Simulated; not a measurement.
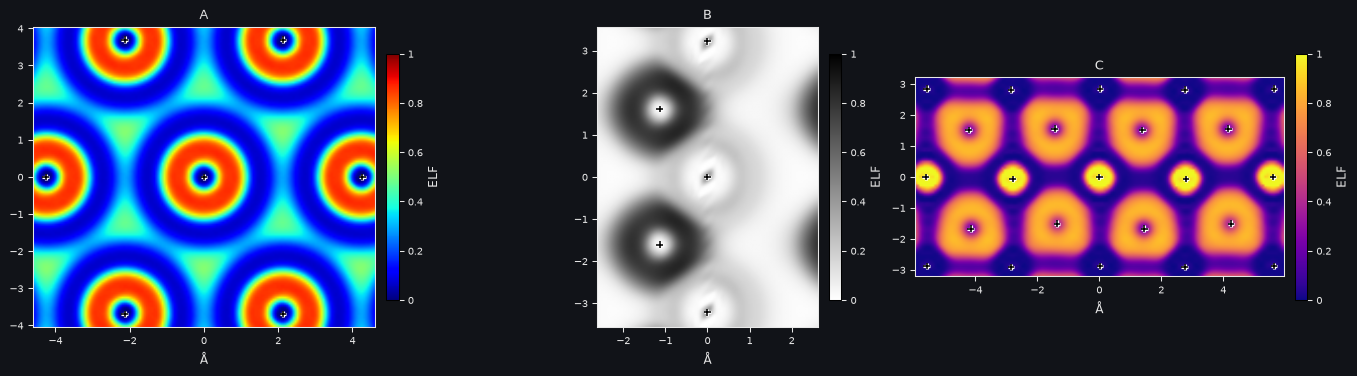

The electron localisation function of 3 systems, each on a plane through atoms (crosses mark nuclei in the plane).

These are results of DFT PBE, scalar-relativistic, plane waves, PAW, not measurements.

System 1: Sr, the (001) plane of the conventional cell. Space group P-3m1; a generated structure, not necessarily the stable one.

System 2: GaN, the (110) plane of the conventional cell. Space group F-43m; a cell that goes back to a database of computed crystals (as listed there, or changed since), not necessarily the ambient phase.

```yaml
crystal:
  lattice:
    - [4.54848, 0.00000, 0.00000]
    - [0.00000, 0.00000, -4.54848]
    - [0.00000, 4.54848, 0.00000]
  atoms:
    - { symbol: Ga, position: [0.50000, 0.50000, 0.00000] }
    - { symbol: Ga, position: [0.00000, 0.50000, 0.50000] }
    - { symbol: Ga, position: [0.00000, 0.00000, 0.00000] }
    - { symbol: Ga, position: [0.50000, 0.00000, 0.50000] }
    - { symbol: N, position: [0.75000, 0.75000, 0.25000] }
    - { symbol: N, position: [0.25000, 0.75000, 0.75000] }
    - { symbol: N, position: [0.25000, 0.25000, 0.25000] }
    - { symbol: N, position: [0.75000, 0.25000, 0.75000] }
```

System 3: LiAlO$_{2}$, the (011) plane of the conventional cell. Space group P1; a cell that goes back to a database of computed crystals (as listed there, or changed since), not necessarily the ambient phase; not relaxed (largest force 1.9 eV/Å); computed pressure about 7 GPa in this cell.

```
Li Al O
1.0
    -5.60502    0.00000    0.00000
    -2.80251    4.85409    0.00000
    -2.80251    1.61803   -4.72130
Li Al O
4 4 8
Direct
  0.00559 0.98164 0.02205
  0.00492 0.49855 0.99159
  0.50500 0.48727 0.00398
  0.51422 0.97737 0.00708
  0.50157 0.49797 0.48933
  0.48832 0.99950 0.50751
  0.99967 0.00671 0.50474
  0.99899 0.50721 0.49824
  0.26019 0.21129 0.28681
  0.23103 0.73550 0.28264
  0.73498 0.74436 0.28975
  0.74090 0.25606 0.27643
  0.75078 0.76663 0.71750
  0.77065 0.26808 0.70251
  0.25691 0.27013 0.71344
  0.26097 0.75269 0.72049
```

### Match each panel to its system.

Panel A is system 1, Sr: the plane holds Sr. Sr–Sr (4.27 Å): the ELF is about 0.30 at the midpoint (no localised pair shows between them). Panel B is system 2, GaN: the plane holds Ga and N. Ga–N (1.97 Å): the ELF peaks at about 0.85 in the valence shell of N, 0.7 Å from its nucleus, and is about 0.45 at the midpoint. Panel C is system 3, LiAlO$_{2}$: the plane holds Li, Al and O. Al–O (1.80 Å): the ELF peaks at about 0.85 in the valence shell of O, 0.7 Å from its nucleus, and is about 0.80 at the midpoint.

Wall-clock times: PBE single point (16 atoms), 11 s on 4 threads; PBE cell relaxation (2 runs, 2 to 10 atoms), 12 s to 6.9 min each on one thread. They ran on various AMD EPYC, Arm Neoverse and Intel Xeon processors. Launch command of the longest: `dft run input.yaml --threads 1 --pin off --max-ram 2560MiB --backend cpu --events-out ev --progress --plain --runs-dir out`. The times give a sense of scale, and aren't a controlled comparison. The hosts were shared, so the times are rough. The program was a development build.
